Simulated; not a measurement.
Consider CaF2.

```
Ca F
1.0
     0.00000    0.00000    3.02289
     3.74957    0.00000    0.00000
     0.00000    3.74957    0.00000
Ca F
1 2
Cartesian
  0.0000 3.5996 1.5114
  0.0000 1.8748 0.0000
  1.8748 0.0000 0.0000
```

Space group Pmm2; a structure from a database of computed crystals, not necessarily the ambient phase; changed on purpose from its base cell (atom 1 (Ca) moved by (-0.150, +0.000) A along y and z); not relaxed (largest force 0.3 eV/Å); computed pressure about −3 GPa in this cell.

The calculation used DFT PBEsol, scalar-relativistic, plane waves, PAW.

What will maps of the valence pseudo-density and electron localisation function show?

Answer. Ca–F (2.29 Å): ρ is about 0.28 e/Å³ halfway; the ELF is about 0.05 at the midpoint (a closed-shell, largely ionic contact).
Ca–F (2.53 Å): ρ is about 0.15 e/Å³ halfway; the ELF is about 0.05 at the midpoint; a largely ionic contact.

Does the calculation make it a metal, or give it a gap?

Answer. It is gapped, with a Kohn–Sham gap of 5.1 eV at the computed k-points (the band edges may lie off the mesh, which would make the gap smaller).

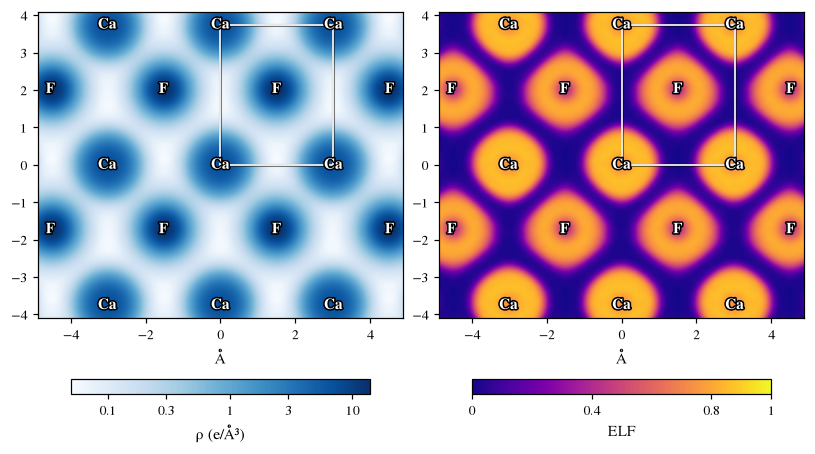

Computed valence pseudo-density and electron localisation function on the (010) plane of the conventional cell, in this order. 

In a PAW calculation such maps are meaningful between the atoms, not at the nuclei.

The PBEsol single point behind this (3 atoms in its input) took 10 s on one thread (processor not recorded). Launch command: `dft run input.yaml --threads 1 --pin off --max-ram 1228MiB --backend cpu --events-out ev --progress --plain --runs-dir out`. The program was a development build.
